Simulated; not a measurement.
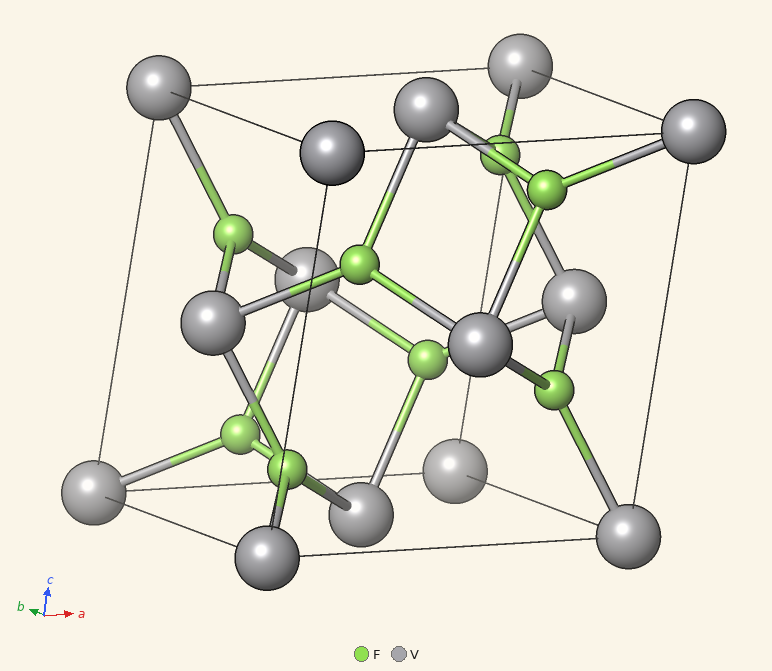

The figure gives a ball-and-stick picture of the atoms, viewed slightly off an axis. The cell (the run's own, in a reduced setting) is outlined; an atom on or near a face, edge or corner is repeated at each equivalent position.

```
CELL_PARAMETERS angstrom
0.00000 -4.80148 0.00000
4.80148 0.00000 3.23397
-4.80148 0.00000 3.23397
ATOMIC_POSITIONS crystal
F 0.69500 0.15250 0.84750
F 0.69500 0.65250 0.34750
F 0.19500 0.34750 0.15250
F 0.19500 0.84750 0.65250
F 0.30500 0.34750 0.65250
F 0.30500 0.84750 0.15250
F 0.80500 0.15250 0.34750
F 0.80500 0.65250 0.84750
V 0.00000 0.00000 0.00000
V 0.00000 0.50000 0.50000
V 0.50000 0.00000 0.50000
V 0.50000 0.50000 0.00000
```

The numbers come from DFT, PAW plane waves, r2SCAN, using plane waves up to 500 eV, k-points about 0.33 Å⁻¹ apart, Fermi-Dirac smearing of 0.075 eV, collinear spins.

Which sites are magnetic, and in what arrangement?

In the lowest state found: antiferromagnetic (within this cell). Site moments: 2 V +2.3 μB and 2 V −2.3 μB. The net spin moment of the whole cell is 0.0 μB.

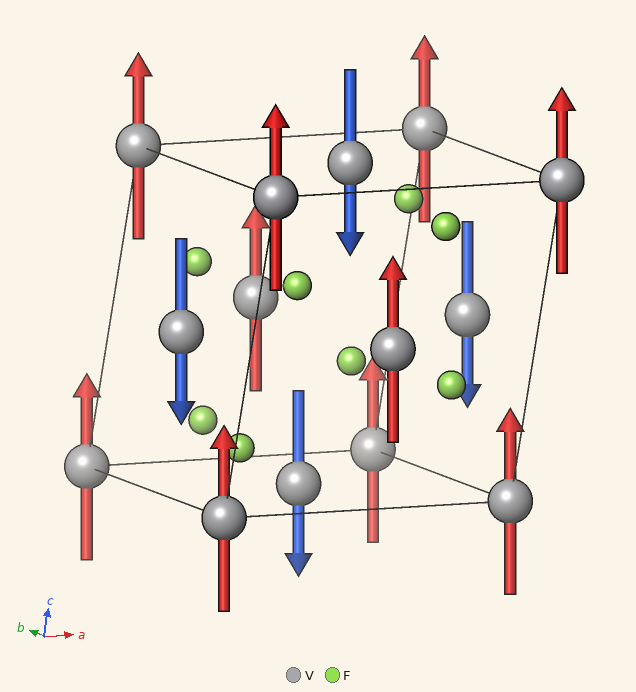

Arrows are the site magnetic moments above 0.25 μB (those induced on non-metal atoms are left out); longer means larger, and red and blue are up and down (without spin-orbit coupling the axis itself is arbitrary).

What is drawn is a structure as deposited in the Crystallography Open Database, scaled to 99.9 % of the listed volume; it hasn't been relaxed. The program was used for an electronic-structure calculation on it.

Time and hardware: the run behind this (12 atoms in its input) needed 1.7 min of wall time on 2 threads (processor not recorded). The program was a development build.
